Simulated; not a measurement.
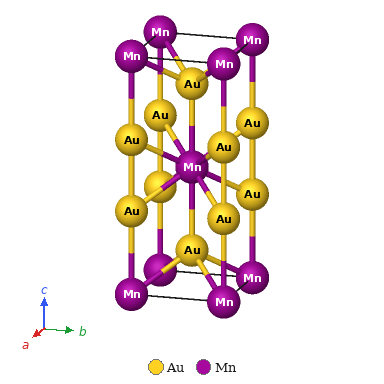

System: MnAu₂, space group I4/mmm (No. 139). The picture shows the conventional cell.

Starting cell:
```xyz
3
Lattice="-1.6815 1.6815 4.2960 1.6815 -1.6815 4.2960 1.6815 1.6815 -4.2960" Properties=species:S:1:pos:R:3 pbc="T T T"
Au    0.0000    0.0000    5.5848
Au    0.0000    0.0000    3.0072
Mn    0.0000    0.0000    0.0000
```

Method: all-electron LAPW DFT, collinear spins; energies at scaled volumes of the given cell, shape and fractions fixed, counted from the fit's minimum, third-order Birch-Murnaghan fit. Level: r2SCAN, collinear spin, no spin-orbit coupling.

- k mesh: 11×11×11
- occupations: Fermi–Dirac
- smearing width: 0.05 eV
- potentials: all electron LAPW, scalar relativistic
- program settings: basis error eV/atom 0.002

Predict the energy against volume. The volume takes the values 15.22, 15.55, 15.87, 16.20, 16.52, 16.84, 17.17 Å³/atom.

A third-order Birch–Murnaghan fit gives V0 = 17.08 Å³/atom, B0 = 126 GPa and B′ = 5.6. The energy falls from 103 meV/atom at volume 15.22 Å³/atom to 0 meV/atom at 17.17 Å³/atom.

| volume (Å³/atom) | energy (meV/atom) |
| --- | --- |
| 15.22 | 103 |
| 15.55 | 67 |
| 15.87 | 40 |
| 16.20 | 20 |
| 16.52 | 8 |
| 16.84 | 1 |
| 17.17 | 0 |

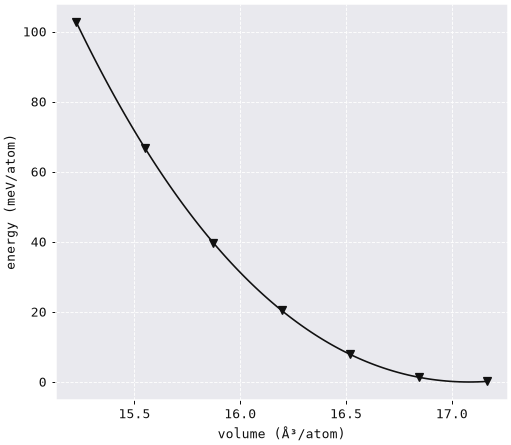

Keep in mind: spin-orbit coupling left out, heavy elements; the atomic fractions, and in a volume scan the shape, are frozen while scaling, which makes layered, chain and framework solids too stiff.

Timing: the r2SCAN equation of state behind this (3 atoms in its input) took 9.5 min of wall time on 4 threads of Arm Neoverse V2. The host was shared with other jobs. The program was a development build.
